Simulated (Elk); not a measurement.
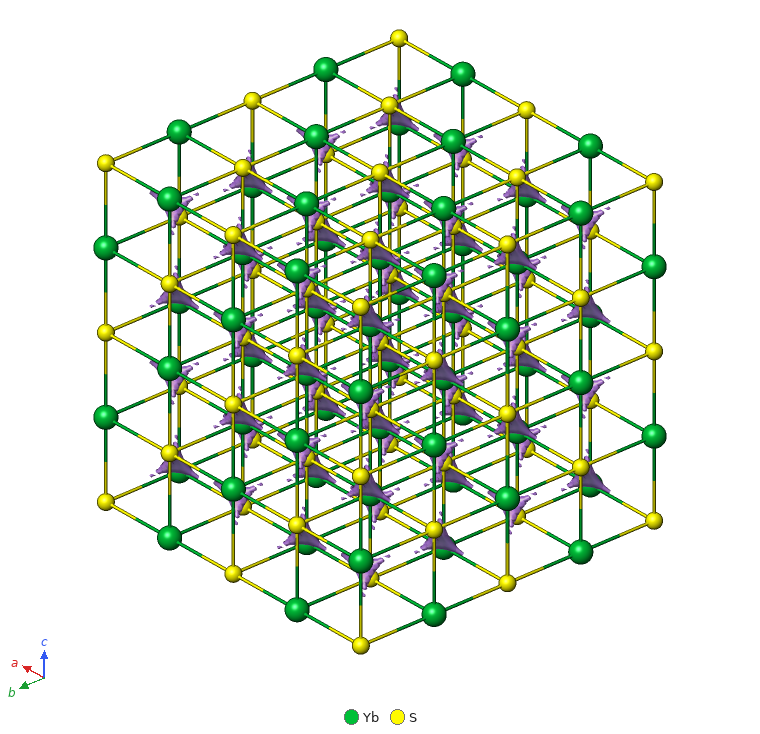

The purple surface encloses the points that the centre of a probe sphere of radius 0.35 Å can occupy in YbS in space group Fm-3m, computed on a grid of about 0.16 Å (2×2×2 cells shown, view from a free direction; pale faces close the region where the box cuts it).

The atoms' radii are covalent radii (Cordero): Yb 1.87 Å, S 1.05 Å.

Source of the atomic positions: a calculation's input that goes back to an entry of the Crystallography Open Database (an earlier step may have relaxed or displaced it).

```
Yb S
1.0
     5.67700    0.00000    0.00000
     0.00000    5.67700    0.00000
     0.00000    0.00000    5.67700
Yb S
4 4
Cartesian
  2.8385 0.0000 0.0000
  2.8385 2.8385 2.8385
  0.0000 0.0000 2.8385
  0.0000 2.8385 0.0000
  0.0000 0.0000 0.0000
  0.0000 2.8385 2.8385
  2.8385 0.0000 2.8385
  2.8385 2.8385 0.0000
```

> Is the space open to the probe made of pockets or channels?

They are isolated pockets that do not connect across cells.

> What share of the cell can the probe's centre reach?

About 1.6 % of the volume (2.9 Å³ of 183.0 Å³).

> Give the largest included and the largest free sphere.

The largest sphere that fits anywhere has a diameter of 1.18 Å; the largest that can travel through the crystal, about 0.5 Å.

> How does the connectivity change as the probe shrinks?

Below a radius of about 0.26 Å the space forms a three-dimensional network. These are grid estimates, good to about 0.05 Å.

The run behind this (2 atoms in its input) needed 97 s of wall time on one thread (processor not recorded). Launch command: `OMP_NUM_THREADS=1 elk`.
